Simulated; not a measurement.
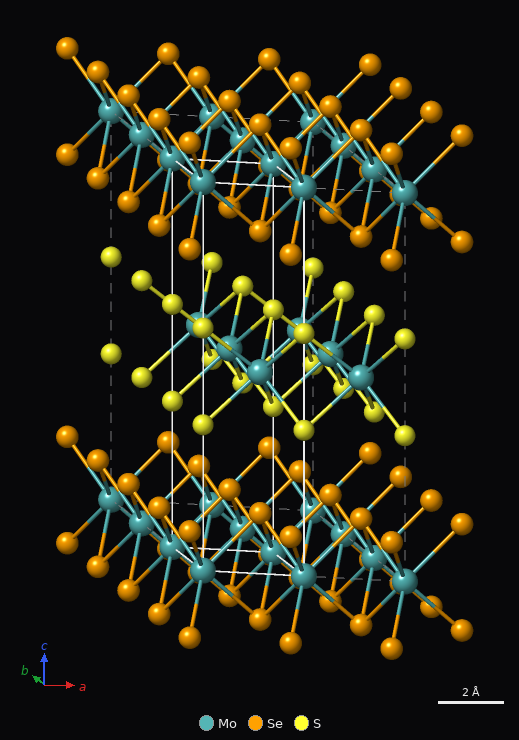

This ball-and-stick model is shown slightly off an axis. The picture spans 2×3×1 cells, one conventional unit cell being drawn with solid lines. A few atoms beyond the faces are included.

The composition is MoSeS.

Q: Which atoms are bonded to S?

A: Three Mo in a trigonal pyramidal arrangement at about 2.4 Å.

Q: What is Se bonded to?

A: Each Se has three Mo in a trigonal pyramidal arrangement at about 2.5 Å.

Q: What is the topology of the bonding, in broad terms?

A: The contacts within bonding distance build MoS2 and MoSe2 layers parallel to (001).

The cell started as a structure listed in the Materials Project. A relaxation with the program, DFT PBE+D3(BJ), scalar-relativistic, plane waves, PAW gave the geometry drawn.

Timing: the PBE+D3(BJ) cell relaxation behind this (6 atoms in its input) took 2.9 min (wall time) on one thread of Intel Xeon 6975P-C (Granite Rapids), with a peak memory of 0.63 GiB. The host was shared, so the time is rough. The program was a development build.
